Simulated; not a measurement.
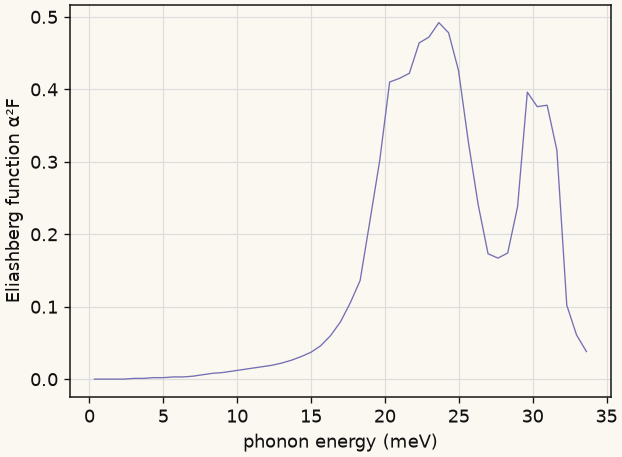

The figure shows the Eliashberg function α²F against phonon energy.

Computed with an electronic-structure code: plane-wave density functional theory, PAW datasets, Methfessel-Paxton smearing 0.2 eV: Eliashberg function alpha2F from a displaced supercell, averaged over each step of the axis. Level: PBEsol, no spin polarisation.

### For which of these solids was it computed?
A. Mo, Im-3m (No. 229), 15.3 Å³/atom
B. Ti, P6_3/mmc (No. 194), 16.7 Å³/atom
C. TiRu, Pm-3m (No. 221), 14.1 Å³/atom

A, Mo: Eliashberg function α²F from 0.000 to 0.492. The others give: TiRu, Eliashberg function α²F from 0.000 to 0.192; Ti, Eliashberg function α²F from 0.000 to 0.358.

For Mo, limits of the calculation: not converged in the fine mesh; small supercell, couplings not converged in it.

For Ti, limits of the calculation: not converged in the fine mesh; small supercell, couplings not converged in it.

For TiRu, limits of the calculation: not converged in the fine mesh; small supercell, couplings not converged in it.

Cost: 3 timed runs behind this (PBEsol phonon) took 43 s to 2.3 min of wall time each, on 8 threads of Intel Xeon Platinum 8488C (Sapphire Rapids). The hosts were shared with other jobs. The program was a development build.
